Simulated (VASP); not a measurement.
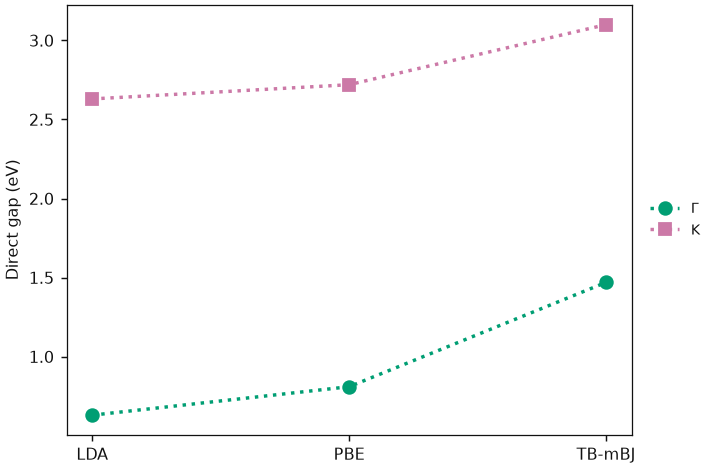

Direct gap at each named k point, by several methods on one cell of CdI2-type SnSe₂, space group P-3m1 (No. 164), 3 atoms in the cell; a = 3.841 Å, c = 6.007 Å (hexagonal axes). All runs are without spin-orbit coupling and carry no moments. The smallest gap is indirect or lies off these points.

| method | program | Γ (eV) | K (eV) |
| --- | --- | --- | --- |
| LDA | VASP | 0.63 | 2.63 |
| PBE | VASP | 0.81 | 2.72 |
| TB-mBJ | VASP | 1.47 | 3.10 |

One method is left out: r2SCAN. Predict its row. It was run as: r2SCAN, VASP PAW PBE potentials, release 64 (Sn_d, Se), 9×9×5 k mesh, 520 eV cutoff, Gaussian smearing of 0.03 eV (VASP).

A meta-GGA of this kind opens the gap over the LDA and GGA values shown, the highest of which is 0.81 eV (PBE) at Γ. r2SCAN gives 1.21 eV at Γ and 3.00 eV at K, which is +0.40 eV from PBE at Γ.

Does r2SCAN open these direct gaps by one amount over PBE?

The shifts are +0.40 eV at Γ and +0.28 eV at K: a spread of 0.12 eV on a mean of 0.34 eV, so one shift describes them only roughly.

How do the methods rank at Γ?

From low to high: LDA 0.63, PBE 0.81, r2SCAN 1.21, TB-mBJ 1.47 eV.

Settings. LDA: VASP PAW LDA potentials, release 64 (Sn_d, Se), 9×9×5 k mesh, 520 eV cutoff, Gaussian smearing of 0.03 eV (VASP 6.6.1). PBE: VASP PAW PBE potentials, release 64 (Sn_d, Se), 15×15×7 k mesh, 520 eV cutoff, Gaussian smearing of 0.03 eV (VASP 6.6.1). TB-mBJ: VASP PAW PBE potentials, release 64 (Sn_d, Se), 9×9×5 k mesh, 520 eV cutoff, Gaussian smearing of 0.03 eV (VASP 6.6.1).

Spin-orbit coupling is left out, which matters for Sn and Se. The cell was derived from a database entry in an earlier step, so it needn't be the measured one. LDA, GGA and most meta-GGA functionals understate gaps. r2SCAN and TB-mBJ: the PAW data sets were made with another functional. TB-mBJ: this is a model potential built to give gaps, with no total energy. Over all k points computed the smallest gap is 0.27 eV in LDA, 0.39 eV in PBE (mesh alone), 0.66 eV in r2SCAN and 0.95 eV in TB-mBJ, and a mesh with an odd division can miss a smaller one.

Time and hardware: 4 timed runs behind this (inputs of 3 atoms) took 53 s to 13 min of wall time each, on 2 MPI ranks of Intel Xeon 6975P-C (Granite Rapids). Of these: LDA band structure, 53 s; TB-mBJ band structure, 1.9 min; r2SCAN band structure, 3.7 min. Launch command: `mpirun -np 2 vasp_std > vasp.out`. The times give a sense of scale, and aren't a controlled comparison. The hosts were shared with other jobs.
